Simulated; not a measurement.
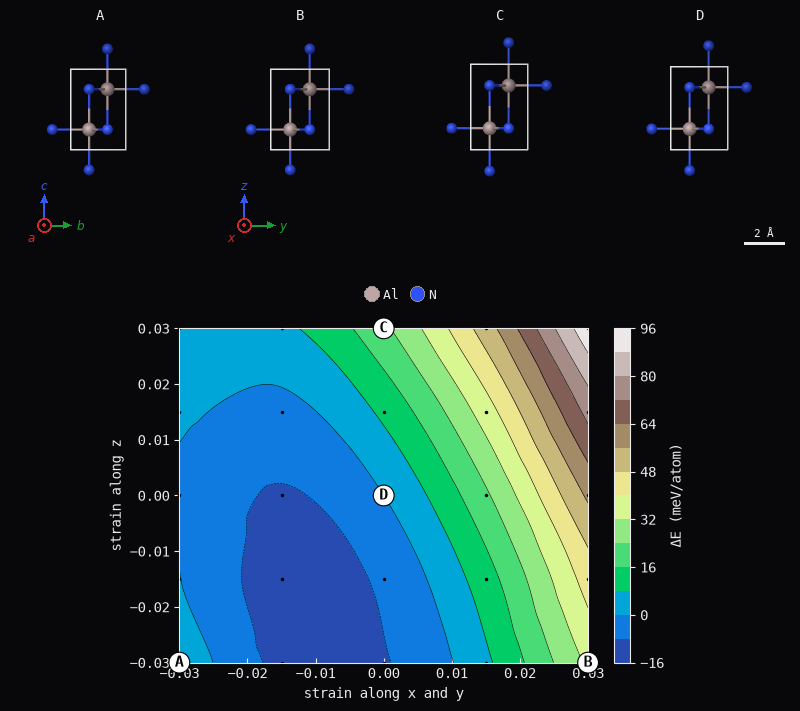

A scan of solid AlN (P6_3/mmc): the cell is strained equally along x and y and separately along z, with the atoms kept at their fractional coordinates. x, y and z are the Cartesian axes of the input. The map is interpolated between the computed points (dots). The lettered frames are marked on it. Style: ball-and-stick. Shown: the cell of the calculation, along the a axis.

Computed with DFT LDA, scalar-relativistic, plane waves, PAW. Settings: plane-wave cutoff 420 eV; k-point mesh 9 × 9 × 6; occupations gaussian; smearing width 0.05 eV; no spin polarisation. Energies (free energies at the smearing named) are counted from the cell as listed in its source, which wasn't relaxed.

Where is the lowest point of the map, and what else does it tell?

In pairs of (strain along x and y; strain along z): the lowest computed point lies at (−0.015, −0.015) (−11.3 meV/atom), the highest at (0.030, 0.030) (94.0 meV/atom). The valley is tilted: raising the in-plane strain is made harder by raising the strain along z. Over the ranges scanned the energy rises more along the first axis, the in-plane strain. The pressure runs from −22.8 GPa at (0.030, 0.030) to 12.4 GPa at (−0.030, −0.030). The frames lie at A (−0.030, −0.030): 5.8 meV/atom, B (0.030, −0.030): 33.4 meV/atom, C (0.000, 0.030): 22.4 meV/atom, D (0.000, 0.000): 0.0 meV/atom.

The computed points:

Rows: strain along x and y; columns: strain along z; values in meV/atom.

```
        −0.030  −0.015  0.000  0.015  0.030
−0.030     5.8     0.2   −1.0    1.6    7.3
−0.015    −9.6   −11.3   −8.7   −2.5    6.6
 0.000    −8.6    −6.4    0.0    9.8   22.4
 0.015     6.4    12.6   22.7   36.1   52.2
 0.030    33.4    43.5   57.4   74.4   94.0
```

Timing: 25 of the runs behind this (LDA single point; inputs of 4 atoms) took 1.4 to 2.3 s of wall time each (median 1.6 s), on one thread (processor not recorded). The program was a development build.
